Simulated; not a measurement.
A periodic structure is given below.

```
CELL_PARAMETERS angstrom
2.50071 0.00000 0.00000
-1.25035 2.16568 0.00000
0.00000 0.00000 6.85992
ATOMIC_POSITIONS crystal
B 0.00000 0.00000 0.50000
B 0.33333 0.66667 0.00000
N 0.00000 0.00000 0.00000
N 0.66667 0.33333 0.50000
```

Describe what this structure looks like.

Answer. The stoichiometry is BN. It is primitive hexagonal, space group P-6m2 (No. 187). Counting shared atoms by their share gives 2 B, 2 N, or 4 atoms. The neighbours of B are three N in a trigonal planar arrangement at 1.44 Å. N is linked to three B in a trigonal planar arrangement at 1.44 Å. The contacts within bonding distance build BN layers parallel to (001).

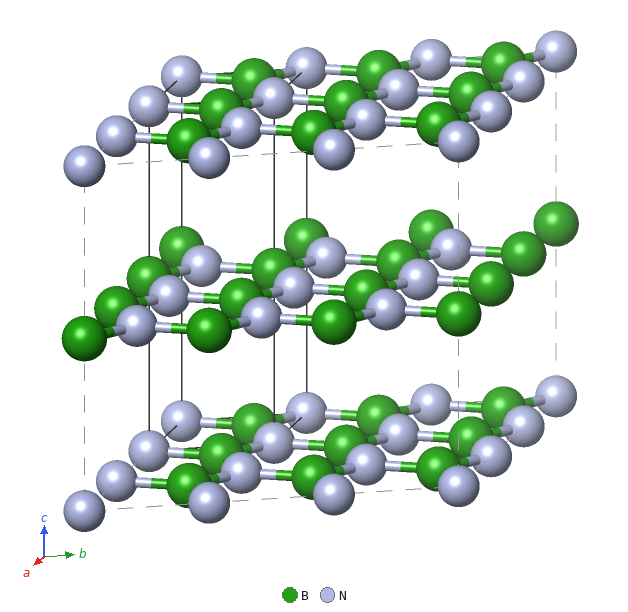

A ball-and-stick picture of a crystal structure, seen slightly off an axis. 3×3×1 cells are drawn; the solid outline is the conventional unit cell. Colours: boron green, nitrogen light blue.

Starting structure: a structure based on an entry of the Crystallography Open Database. Atoms and cell were optimised with DFT r2SCAN, scalar-relativistic, plane waves, PAW.

Time and hardware: the r2SCAN cell relaxation behind this (4 atoms in its input) took 35 s (wall time) on one thread (processor not recorded). The program was a development build.
